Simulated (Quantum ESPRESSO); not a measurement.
# Band-structure run of Al2O3 (part 3 of 3)

Continued. System: Al2O3 (R-3c, 10 atoms in the cell). Method: Kohn-Sham DFT of a periodic cell, PBE, SG15 PBE 1.2, no spin polarisation (Quantum ESPRESSO 7.5); cutoff 1020.43 eV, 7×7×7 k-mesh, fermi-dirac of 0.05 eV. The structure derives from an entry of the Crystallography Open Database.

Geometry of the input (Å; fractional positions):
```
2.3803  1.3742  4.3319
-2.3803  1.3742  4.3319
0.0000  -2.7485  4.3319
Al 0.8522  0.8522  0.8522
Al 0.6478  0.6478  0.6478
Al 0.1478  0.1478  0.1478
Al 0.3522  0.3522  0.3522
O  0.0567  0.7500  0.4433
O  0.7500  0.4433  0.0567
O  0.4433  0.0567  0.7500
O  0.9433  0.2500  0.5567
O  0.2500  0.5567  0.9433
O  0.5567  0.9433  0.2500
```

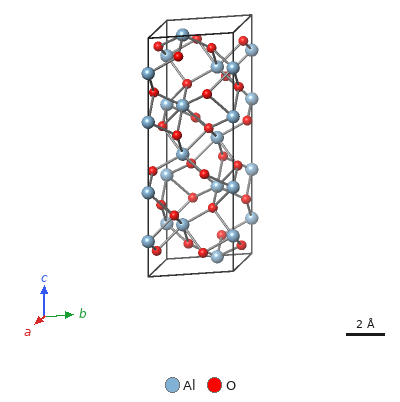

*The structure as given in the input (ball-and-stick view of the cell 3 times as large as that of the calculation, set on its symmetry axes, seen slightly off an axis).*

Output, continued:
```
   -90.3644 -90.3640 -90.3626 -90.3623 -51.8303 -51.8296 -51.8148 -51.8145
   -51.8128 -51.8122 -51.8088 -51.8068 -51.8029 -51.8016 -51.7988 -51.7980
    -8.0818  -7.5434  -6.9159  -6.7719  -6.3747  -6.1546   3.8816   4.2859
     4.6696   5.4769   5.6442   6.1293   6.9523   7.0555   7.4589   7.7712
     8.1223   8.4764   8.7587   8.8729   9.1123   9.3566   9.5345   9.6189
    19.2703  19.7859  20.4849  20.6901  20.8353  21.3519  21.8411  22.6006
    23.1482  23.4125  23.6821  24.1372

          k =-0.1540 0.6222 0.0564 (  6288 PWs)   bands (ev):

   -90.3643 -90.3639 -90.3627 -90.3624 -51.8304 -51.8298 -51.8148 -51.8144
   -51.8131 -51.8115 -51.8074 -51.8073 -51.8031 -51.8026 -51.7988 -51.7979
    -8.0173  -7.5815  -6.8845  -6.7798  -6.3359  -6.2558   3.7490   4.3679
     4.6397   5.1119   5.7814   6.1467   6.6577   7.4134   7.6010   7.9853
     8.1351   8.5469   8.7141   8.8517   9.0600   9.3788   9.6456   9.7297
    19.4070  19.5300  19.8912  20.3344  20.9851  21.2877  22.3926  22.6252
    22.8117  23.4060  23.6557  23.8741

          k =-0.1540 0.4444 0.1128 (  6302 PWs)   bands (ev):

   -90.3646 -90.3636 -90.3631 -90.3621 -51.8311 -51.8293 -51.8146 -51.8143
   -51.8130 -51.8111 -51.8090 -51.8075 -51.8028 -51.8013 -51.7988 -51.7982
    -8.4540  -7.1680  -6.8143  -6.6012  -6.4582  -6.2371   3.7465   3.9892
     4.4119   5.0327   5.6557   6.0316   7.3437   7.4571   7.7521   7.8488
     8.2357   8.4208   8.5791   8.7394   9.1156   9.4553   9.7938   9.8710
    18.5292  19.7133  20.3107  20.5512  20.7973  21.4342  22.3038  22.5399
    23.1985  23.4928  23.6741  24.1142

          k =-0.3079-0.1778 0.3948 (  6284 PWs)   bands (ev):

   -90.3646 -90.3639 -90.3628 -90.3621 -51.8306 -51.8289 -51.8147 -51.8144
   -51.8139 -51.8105 -51.8100 -51.8086 -51.8015 -51.8004 -51.7997 -51.7979
    -8.3248  -7.2923  -6.8494  -6.7541  -6.4488  -6.1391   4.0110   4.3383
     4.7908   5.4918   5.6095   6.3908   6.6154   6.7426   7.4428   7.8507
     8.2322   8.3864   8.4098   8.7643   9.0826   9.4297   9.5926   9.6086
    18.8560  20.2945  20.7520  20.9471  21.1066  21.3859  21.4092  22.8623
    23.4055  23.6357  23.8987  24.0032

          k =-0.3079 0.8888 0.0564 (  6273 PWs)   bands (ev):

   -90.3644 -90.3639 -90.3627 -90.3623 -51.8304 -51.8293 -51.8147 -51.8146
   -51.8138 -51.8116 -51.8079 -51.8076 -51.8023 -51.8022 -51.7989 -51.7978
    -8.0060  -7.3607  -7.0649  -6.9180  -6.4152  -6.1412   4.1371   4.3445
     4.8690   5.4831   5.9394   5.9721   6.7539   6.7766   7.3583   7.8113
     8.1525   8.4202   8.7587   8.9430   8.9642   9.2944   9.4536   9.6286
    19.5116  20.2021  20.3062  20.5708  20.8379  21.3280  21.5322  22.4952
    23.3935  23.5486  23.7865  24.0777

          k =-0.3079 0.7111 0.1128 (  6282 PWs)   bands (ev):

   -90.3641 -90.3640 -90.3626 -90.3626 -51.8301 -51.8298 -51.8148 -51.8145
   -51.8129 -51.8125 -51.8065 -51.8061 -51.8040 -51.8036 -51.7982 -51.7981
    -7.6874  -7.6353  -7.1162  -6.9357  -6.3564  -6.2013   4.1861   4.4649
     4.8229   5.0922   5.7301   6.1391   6.3631   6.7850   7.7306   8.0525
     8.2469   8.4920   8.7793   8.9434   9.1926   9.2559   9.5535   9.6887
    19.6317  19.7629  19.9358  20.5182  20.5837  20.7417  22.0756  22.3910
    23.1969  23.6125  23.9104  24.0733

          k =-0.3079 0.5333 0.1692 (  6293 PWs)   bands (ev):

   -90.3643 -90.3639 -90.3628 -90.3624 -51.8304 -51.8298 -51.8148 -51.8145
   -51.8126 -51.8120 -51.8074 -51.8055 -51.8047 -51.8027 -51.7984 -51.7981
    -8.0276  -7.5477  -6.8670  -6.7782  -6.3629  -6.2792   4.0754   4.1288
     4.5879   5.0434   5.9204   6.0799   6.5834   6.7870   7.8591   8.1102
     8.4360   8.5217   8.7301   8.8336   9.1466   9.3403   9.7229   9.7708
    19.2374  19.6176  20.0446  20.1752  20.6225  20.9849  22.2316  22.6373
    23.1050  23.3638  23.9700  23.9759

          k = 0.6158 0.3555-0.2820 (  6281 PWs)   bands (ev):

   -90.3644 -90.3638 -90.3628 -90.3623 -51.8305 -51.8292 -51.8146 -51.8146
   -51.8144 -51.8099 -51.8094 -51.8070 -51.8025 -51.8018 -51.7998 -51.7974
    -7.8993  -7.3154  -7.2515  -6.8424  -6.4714  -6.1567   3.9029   4.5122
     5.1543   5.3722   5.9751   6.2536   6.3189   6.8684   7.4771   7.7636
     8.2923   8.3802   8.6686   8.8831   9.0401   9.2158   9.2964   9.7252
    19.9066  19.9425  20.1213  20.3905  20.8317  21.6420  21.8123  22.6324
    22.9810  23.4465  23.6465  23.7800

          k = 0.6158 0.1778-0.2256 (  6284 PWs)   bands (ev):

   -90.3643 -90.3638 -90.3628 -90.3624 -51.8305 -51.8294 -51.8147 -51.8146
   -51.8138 -51.8112 -51.8071 -51.8070 -51.8034 -51.8027 -51.7990 -51.7976
    -7.9545  -7.3338  -7.1007  -6.9165  -6.4316  -6.1817   3.9654   4.4009
     4.9348   5.1991   5.8720   6.0993   6.4539   6.8889   7.7551   7.8898
     8.3689   8.4378   8.7258   8.7945   9.0688   9.3183   9.4721   9.7535
    19.5312  19.7820  20.0441  20.4126  20.5834  21.4163  22.0032  22.5478
    23.1869  23.5355  23.5989  23.8653

          k = 0.4619 0.2667-0.1692 (  6282 PWs)   bands (ev):

   -90.3645 -90.3636 -90.3630 -90.3622 -51.8309 -51.8293 -51.8144 -51.8144
   -51.8140 -51.8102 -51.8085 -51.8080 -51.8024 -51.8018 -51.7995 -51.7977
    -8.2622  -7.2010  -6.8957  -6.7848  -6.4884  -6.1970   3.7037   4.2627
     4.6657   5.1697   5.8082   6.0921   6.9386   7.4755   7.6427   7.7078
     8.3826   8.4690   8.4833   8.8110   8.9522   9.3740   9.6488   9.7662
    19.0576  19.6413  19.9957  20.7466  20.9496  21.8255  22.0327  22.6458
    22.9655  23.2284  23.7784  23.8332

          k = 0.0000 0.0000 0.3384 (  6283 PWs)   bands (ev):

   -90.3651 -90.3640 -90.3626 -90.3617 -51.8309 -51.8286 -51.8146 -51.8139
   -51.8119 -51.8119 -51.8111 -51.8111 -51.7996 -51.7996 -51.7989 -51.7989
    -8.7722  -7.3431  -6.4544  -6.4544  -6.2599  -6.2599   4.1222   4.3664
     4.8686   4.8686   5.0296   6.1922   6.1922   7.2053   7.2138   7.6244
     7.6244   8.7249   8.8300   8.8300   9.5610   9.5610   9.9204   9.9204
    17.5237  19.2767  20.7223  21.7332  22.1127  22.1127  22.5777  22.8697
    22.8697  23.0911  24.4215  24.4216

          k = 0.0000-0.1778 0.3948 (  6305 PWs)   bands (ev):

   -90.3649 -90.3641 -90.3625 -90.3619 -51.8305 -51.8288 -51.8148 -51.8143
   -51.8123 -51.8120 -51.8110 -51.8098 -51.8001 -51.7999 -51.7992 -51.7984
    -8.5631  -7.4612  -6.6762  -6.4412  -6.3395  -6.1752   4.2511   4.3760
     4.4739   5.3542   5.4811   6.0990   6.4008   7.0054   7.3809   7.5280
     8.1268   8.1771   8.6831   8.8187   9.3966   9.4324   9.7487   9.7992
    18.1375  19.5828  20.9295  21.0024  21.9859  22.0932  22.3900  22.8644
    23.1107  23.3193  24.1897  24.2798

          k = 0.0000 0.8888 0.0564 (  6284 PWs)   bands (ev):

   -90.3645 -90.3641 -90.3625 -90.3622 -51.8301 -51.8293 -51.8149 -51.8146
   -51.8132 -51.8112 -51.8106 -51.8077 -51.8019 -51.7999 -51.7998 -51.7979
    -8.1848  -7.5443  -6.9933  -6.6280  -6.3025  -6.1528   3.9491   4.3989
     4.7333   5.4481   5.7957   6.1088   6.9070   7.1298   7.2446   7.7094
     7.7675   8.5368   8.6755   8.8514   9.1179   9.2730   9.5458   9.5474
    19.1040  20.0979  20.2952  21.0808  21.2639  21.5851  22.0590  22.8026
    23.1145  23.3817  23.7432  24.3246

          k = 0.0000 0.7111 0.1128 (  6286 PWs)   bands (ev):

   -90.3642 -90.3641 -90.3626 -90.3624 -51.8302 -51.8297 -51.8148 -51.8145
   -51.8139 -51.8104 -51.8095 -51.8068 -51.8027 -51.8015 -51.7996 -51.7976
    -7.8370  -7.6958  -7.0621  -6.7592  -6.3272  -6.2022   3.7276   4.5245
     4.8905   5.1683   5.8700   6.3607   6.4536   7.4245   7.6386   7.8006
     7.8552   8.3331   8.8269   8.9918   8.9955   9.2205   9.5049   9.5922
    19.5578  19.8911  20.1455  20.3804  20.8377  21.9296  22.2317  22.7185
    22.8442  22.9979  23.5215  23.9535

          k =-0.1540-0.0889 0.4512 (  6316 PWs)   bands (ev):

   -90.3648 -90.3642 -90.3625 -90.3620 -51.8302 -51.8288 -51.8148 -51.8144
   -51.8129 -51.8117 -51.8105 -51.8102 -51.8004 -51.7995 -51.7990 -51.7986
    -8.4315  -7.6209  -6.6044  -6.5263  -6.3372  -6.1853   4.2058   4.6252
     4.6870   5.4765   5.5480   6.0868   6.1541   7.0895   7.1948   7.7358
     7.8968   8.2665   8.2764   8.8932   9.3123   9.5610   9.6313   9.7535
    18.4266  19.4882  20.9532  21.3727  21.7055  22.1573  22.2765  22.6798
    23.1894  23.5640  24.1805  24.3353

          k =-0.1540 0.9777 0.1128 (  6278 PWs)   bands (ev):

   -90.3645 -90.3642 -90.3625 -90.3622 -51.8299 -51.8292 -51.8148 -51.8147
   -51.8129 -51.8125 -51.8093 -51.8089 -51.8010 -51.8009 -51.7985 -51.7984
    -8.1323  -7.6766  -6.8271  -6.7403  -6.2694  -6.1713   4.2551   4.3524
     4.8658   5.4152   5.9612   6.1759   6.4887   7.0565   7.0857   7.6346
     7.9610   8.1559   8.7327   8.9346   9.0900   9.3064   9.4751   9.5946
    19.1699  19.8564  20.6958  21.0182  21.5585  21.6723  21.8533  22.4837
    23.3469  23.6061  24.0728  24.3516

          k =-0.1540 0.8000 0.1692 (  6290 PWs)   bands (ev):

   -90.3642 -90.3642 -90.3625 -90.3625 -51.8299 -51.8297 -51.8148 -51.8146
   -51.8135 -51.8120 -51.8083 -51.8070 -51.8026 -51.8019 -51.7988 -51.7978
    -7.7213  -7.7059  -7.1171  -6.9057  -6.2615  -6.2006   4.0414   4.5877
     4.9217   5.1780   5.9417   6.2186   6.5705   6.8620   7.6267   7.7263
     7.9805   8.2379   8.8357   9.0143   9.1423   9.2904   9.3408   9.5004
    19.9270  20.0039  20.2446  20.4208  20.7019  21.3978  22.0026  22.3709
    23.3394  23.5135  23.8592  24.0083

          k = 0.7698 0.4444-0.2256 (  6284 PWs)   bands (ev):

   -90.3644 -90.3642 -90.3625 -90.3623 -51.8299 -51.8293 -51.8148 -51.8147
   -51.8137 -51.8111 -51.8101 -51.8080 -51.8018 -51.8000 -51.7999 -51.7978
    -7.9395  -7.7512  -6.9798  -6.7246  -6.3004  -6.1669   4.0421   4.7516
     4.8309   5.2706   6.0443   6.4035   6.4770   7.0065   7.0632   7.5216
     7.9379   8.3924   8.6147   9.0190   9.0895   9.2394   9.4359   9.4732
    19.6397  19.8448  20.4736  21.0198  21.1606  21.5327  22.0411  22.4923
    23.2677  23.4926  24.1274  24.1571

          k =-0.0000-0.0000 0.5076 (  6322 PWs)   bands (ev):

   -90.3648 -90.3644 -90.3623 -90.3620 -51.8298 -51.8289 -51.8148 -51.8145
   -51.8117 -51.8117 -51.8114 -51.8114 -51.7993 -51.7993 -51.7991 -51.7991
    -8.3649  -7.8607  -6.3986  -6.3986  -6.3291  -6.3291   4.3540   4.6385
     5.3397   5.3397   5.3995   5.9253   5.9253   6.5566   7.6086   7.7835
     7.7835   8.0262   8.3825   8.3825   9.6204   9.6204   9.7659   9.7659
    18.4028  19.0336  20.9850  21.4584  22.5485  22.6443  22.6443  22.6600
    22.9254  22.9254  24.4530  24.4532

          k =-0.0000 1.0666 0.1692 (  6318 PWs)   bands (ev):

   -90.3646 -90.3645 -90.3623 -90.3622 -51.8295 -51.8293 -51.8148 -51.8147
   -51.8126 -51.8120 -51.8107 -51.8099 -51.8003 -51.7997 -51.7990 -51.7984
    -8.1265  -7.9656  -6.6303  -6.5355  -6.2660  -6.2259   4.3421   4.4476
     5.3074   5.3185   5.7272   6.1249   6.2727   6.4465   7.4528   7.6754
     7.7404   8.2107   8.4244   8.5836   9.4641   9.4658   9.5993   9.6502
    18.9521  19.1745  21.0445  21.2143  22.1355  22.1423  22.3744  22.6358
    23.0995  23.2712  24.4715  24.5705

     the Fermi energy is    14.3286 ev

!    total energy              =    -746.66687922 Ry
     estimated scf accuracy    <          4.0E-11 Ry
     smearing contrib. (-TS)   =       0.00000000 Ry
     internal energy E=F+TS    =    -746.66687922 Ry

     The total energy is F=E-TS. E is the sum of the following terms:
     one-electron contribution =    -336.66678015 Ry
     hartree contribution      =     171.85061269 Ry
     xc contribution           =    -106.41504116 Ry
     ewald contribution        =    -475.43567060 Ry

     convergence has been achieved in  10 iterations

     Forces acting on atoms (cartesian axes, Ry/au):

     atom    1 type  1   force =    -0.00000000   -0.00000000   -0.00080079
     atom    2 type  1   force =     0.00000000   -0.00000000    0.00080079
     atom    3 type  1   force =     0.00000000   -0.00000000    0.00080079
     atom    4 type  1   force =    -0.00000000   -0.00000000   -0.00080079
     atom    5 type  2   force =    -0.00036216   -0.00062728   -0.00000000
     atom    6 type  2   force =    -0.00036216    0.00062728    0.00000000
     atom    7 type  2   force =     0.00072432    0.00000000    0.00000000
     atom    8 type  2   force =     0.00036216    0.00062728    0.00000000
     atom    9 type  2   force =     0.00036216   -0.00062728   -0.00000000
     atom   10 type  2   force =    -0.00072432    0.00000000    0.00000000

     Total force =     0.002390     Total SCF correction =     0.000004

     Computing stress (Cartesian axis) and pressure

          total   stress  (Ry/bohr**3)                   (kbar)     P=       43.10
   0.00030343  -0.00000000   0.00000000           44.64       -0.00        0.00
   0.00000000   0.00030343   0.00000000            0.00       44.64        0.00
   0.00000000   0.00000000   0.00027216            0.00        0.00       40.04

=------------------------------------------------------------------------------=
   JOB DONE.
=------------------------------------------------------------------------------=
```

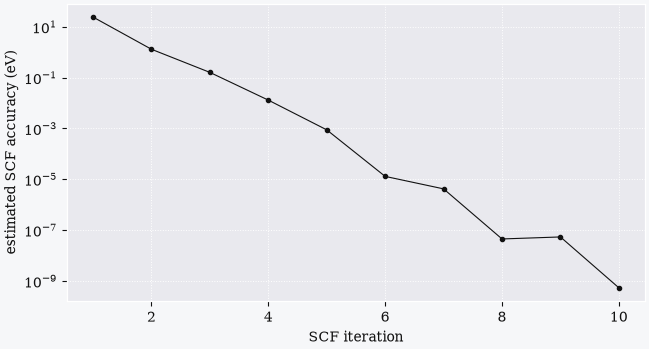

*Convergence of the self-consistent field: estimated SCF accuracy against the iteration.*

The field takes 10 iterations in all.

Time and hardware: the PBE band structure behind this (10 atoms in its input) took 7.5 min of wall time on 2 MPI ranks of Arm Neoverse V1. The host was shared, so the time is rough.
